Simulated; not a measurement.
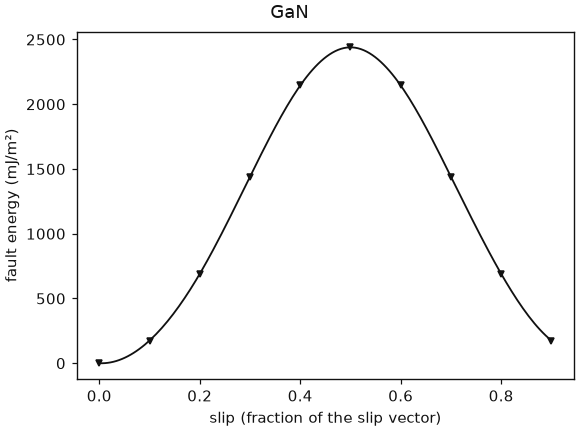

The plot gives the computed fault energy against slip for GaN, space group P6_3mc (No. 186).

Starting cell:
```yaml
crystal:
  lattice:
    - [1.60921, -2.78724, 0.00000]
    - [0.00000, 0.00000, -5.24303]
    - [9.65529, 5.57448, 0.00000]
  atoms:
    - { symbol: Ga, position: [0.50000, 0.00087, 0.83333] }
    - { symbol: Ga, position: [0.00000, 0.00087, 0.08333] }
    - { symbol: Ga, position: [0.50000, 0.00087, 0.33333] }
    - { symbol: Ga, position: [0.00000, 0.00087, 0.58333] }
    - { symbol: Ga, position: [0.00000, 0.50087, 0.91667] }
    - { symbol: Ga, position: [0.50000, 0.50087, 0.16667] }
    - { symbol: Ga, position: [0.00000, 0.50087, 0.41667] }
    - { symbol: Ga, position: [0.50000, 0.50087, 0.66667] }
    - { symbol: N, position: [0.50000, 0.62413, 0.83333] }
    - { symbol: N, position: [0.00000, 0.62413, 0.08333] }
    - { symbol: N, position: [0.50000, 0.62413, 0.33333] }
    - { symbol: N, position: [0.00000, 0.62413, 0.58333] }
    - { symbol: N, position: [0.00000, 0.12413, 0.91667] }
    - { symbol: N, position: [0.50000, 0.12413, 0.16667] }
    - { symbol: N, position: [0.00000, 0.12413, 0.41667] }
    - { symbol: N, position: [0.50000, 0.12413, 0.66667] }
```

How it was computed, with an electronic-structure code: rigid slide of a crystal across a plane by tilting cell vector c, one fault a cell, unrelaxed, by plane-wave density functional theory with PAW datasets, free energies less that of the undisturbed cell; scalar-relativistic. Level: PBE, no spin polarisation.

wave cutoff 420 eV; k mesh 8×5×3; occupations Gaussian; smearing width 0.05 eV; k shift (0, 0, 0) (mesh steps); start relaxed; height of the cut 0 (fraction of cell vector c); slip vector (1, 0) (multiples of cell vectors a and b).

The points at slip 0.6, 0.7, 0.8 and 0.9 follow from computed ones by symmetry.

From this curve and the settings, what does the calculation give for the shear traction and gap on the k mesh at the same points?

The shear traction goes from 0.00 GPa at slip 0.0 to −10.88 GPa at 0.9, not monotonically, with a high of 24.49 GPa at 0.3 and a low of −24.49 GPa at 0.7. The gap on the k mesh stays open and runs from 1.710 eV at slip 0.0 to 1.583 eV at 0.9, with its least value, 0.930 eV, at 0.5.

| slip (fraction of the slip vector) | shear traction (GPa) | gap on the k mesh (eV) |
| --- | --- | --- |
| 0.0 | 0.00 | 1.710 |
| 0.1 | 10.88 | 1.583 |
| 0.2 | 20.64 | 1.402 |
| 0.3 | 24.49 | 1.193 |
| 0.4 | 17.26 | 1.007 |
| 0.5 | 0.00 | 0.930 |
| 0.6 | −17.26 | 1.007 |
| 0.7 | −24.49 | 1.193 |
| 0.8 | −20.64 | 1.402 |
| 0.9 | −10.88 | 1.583 |

Keep in mind: odd k mesh can miss points on the zone edge.

Timing: 6 of the runs behind this (PBE single point; inputs of 16 atoms) needed 25 to 40 s of wall time each (median 37 s), on 2 threads of Arm Neoverse V1. Launch command: `dft run input.yaml --threads 2 --pin off --max-ram 5120MiB --backend cpu --events-out ev --progress --plain --runs-dir out`. The hosts were shared with other jobs. The program was a development build.
